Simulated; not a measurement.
```cif
data_structure
_symmetry_space_group_name_H-M 'P 1'
_symmetry_Int_Tables_number 1
_cell_length_a 3.7607
_cell_length_b 3.7607
_cell_length_c 5.0092
_cell_angle_alpha 90.000
_cell_angle_beta 90.000
_cell_angle_gamma 120.000
_cell_volume 61.35
loop_
_atom_site_label
_atom_site_type_symbol
_atom_site_fract_x
_atom_site_fract_y
_atom_site_fract_z
_atom_site_occupancy
Pt1 Pt 0.00000 0.00000 0.00000 1
Se1 Se 0.33333 0.66667 0.26068 1
Se2 Se 0.66667 0.33333 0.73932 1
```

Space group P-3m1; changed on purpose from its base cell (strain +0.0300 x Voigt [0, 0, 1, 0, 0, 0], atoms carried along); not relaxed (largest force 0.4 eV/Å); computed pressure about −3 GPa in this cell.

Method: DFT PBEsol, scalar-relativistic, plane waves, PAW.

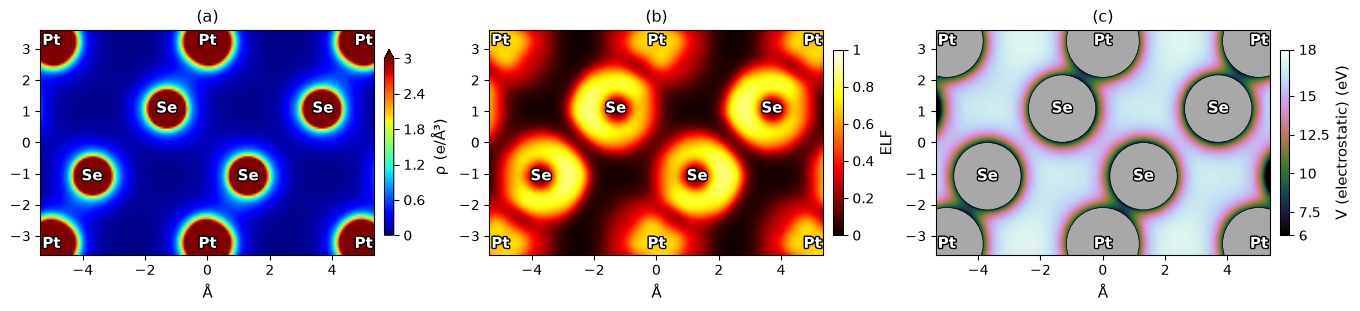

PtSe2. (a) valence electron density; (b) electron localisation function; (c) electrostatic potential energy of an electron on the (110) plane of the conventional cell. Grey discs cover the atomic cores in the potential map.

The density is the valence pseudo-density of a PAW calculation; it isn't the true density close to the nuclei.

**Read the bonding off the picture.**

The plane passes through Pt and Se nuclei.
Pt–Se (2.53 Å): ρ is about 0.55 e/Å³ halfway; the ELF is about 0.50 at the midpoint.
Between the atoms the lowest density in this plane is 0.02 e/Å³.
The features right at Pt lie inside the PAW spheres, where the map follows smoothed inner orbitals and isn't to be read closely.
Outside the cores the potential energy rises away from the atoms and is highest about 2.4 Å from the nearest atoms; its zero is arbitrary.

Time and hardware: the PBEsol single point behind this (3 atoms in its input) needed 16 s on one thread of Arm Neoverse V2, with a peak memory of 0.47 GiB. The command was `dft run input.yaml --threads 1 --pin off --max-ram 2560MiB --backend cpu --events-out ev --progress --plain --runs-dir out`. The host was shared with other jobs. The program was a development build.
